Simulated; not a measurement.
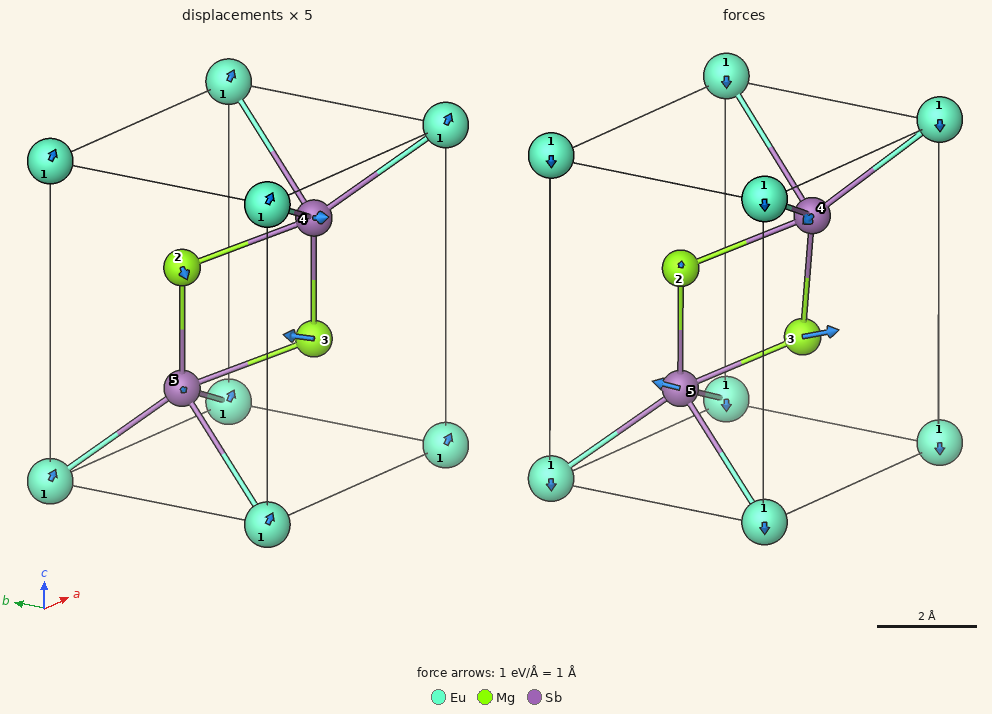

Left: solid EuMg2Sb2 (built on the EuMg2Sb2-type type), with blue arrows for the displacements applied to it (without the part that the change of the cell carries along). Right: the displaced structure with the computed forces. Besides, the cell is strained by +0.8 % along [1 1 2], −0.6 % roughly along [3 3 −1], −1.8 % along [1 −1 0] (volume −1.6 %). Style: ball-and-stick. Shown: the cell of the calculation, from a free direction.

Level of theory: DFT r2SCAN, scalar-relativistic, plane waves, PAW. Settings: plane-wave cutoff 500 eV; k-point mesh 8 × 8 × 4; occupations gaussian; smearing width 0.05 eV; collinear spin.

### How do the forces relate to the distortion?

Atoms are displaced by up to 0.15 Å (root mean square over those that move 0.09 Å) relative to the cell: Eu1 0.06 Å roughly along [3 0 2], Mg3 0.15 Å roughly along +b, Sb4 0.08 Å roughly along [−1 −3 1]. No relaxation follows. Among the bonded contacts that change: Mg–Sb 2.867 → 2.700 to 2.985 Å, Mg–Sb 2.912 → 2.930 to 2.994 Å, Eu–Sb 3.349 → 3.273 to 3.418 Å. The space group (tolerance 0.01 Å) goes from P-3m1 (No. 164) to P1 (No. 1). Energy change: +20.8 meV per atom. The pressure goes from −0.2 to 0.6 GPa. The principal stresses (compression positive) are 2.2 GPa roughly along [2 −1 0], 0.3 GPa roughly along [3 3 −1], −0.7 GPa along [1 2 2]. The largest force is 0.83 eV/Å, on Mg3, roughly along [1 −3 1]. The forces mostly point back along the displacements (cosine −0.81). The absolute magnetisation per cell goes from 7.23 to 7.22 μB (net moment 7.00 and 7.00 μB). The gap on the k-mesh of 0.06 eV closes: the variant is metallic.

Limits of the set-up: 4f states are treated without a Hubbard U.

Wall times with 5 atoms in the input: r2SCAN fixed-volume relaxation, 82 s; r2SCAN single point, 2.8 min. They ran on 4 threads of Arm Neoverse V2. Launch command: `dft run input.yaml --threads 4 --pin off --max-ram 7168MiB --backend cpu --events-out ev --progress --plain --runs-dir out`. This isn't a like-for-like benchmark. The hosts were shared, so the times are rough. The program was a development build.
